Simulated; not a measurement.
Cell and atoms:

```yaml
crystal:
  lattice:
    - [2.51968, 0.00000, 0.00000]
    - [0.00000, 2.51968, 0.00000]
    - [0.00000, 0.00000, 3.20703]
  atoms:
    - { symbol: Cu, position: [0.00000, 0.00000, 0.00000] }
    - { symbol: Cu, position: [0.50000, 0.50000, 0.50000] }
```

**Interpret the file: composition, symmetry and coordination.**

The element is copper. Space group I4/mmm (No. 139), lattice body-centred tetragonal. The cell holds two atoms. Each Cu has twelve Cu in a cuboctahedral arrangement at 2.40 to 2.52 Å. The bonds build a three-dimensional framework.

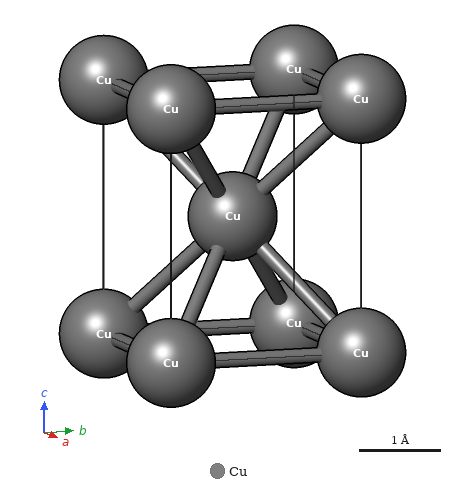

A ball-and-stick rendering, viewed slightly off an axis. The box is the conventional unit cell; atoms on or close to its faces, edges and corners are drawn wherever they repeat.

Its origin is a structure as deposited in the Crystallography Open Database. The cell was then strained or its atoms displaced on purpose. The program was used for an electronic-structure calculation on it.

At this level of theory the run's own cell isn't at rest (compressed, at 23 GPa), so its distances can differ from those at equilibrium, the more so the softer the solid.

Timing: the PBEsol single point behind this took 5.9 s on one thread of AMD EPYC 9R45 (Zen 5), with a peak memory of 0.58 GiB. Command: `dft run input.yaml --threads 1 --pin off --max-ram 2560MiB --backend cpu --events-out ev --progress --plain --runs-dir out`. The host was shared, and the program was a development build.
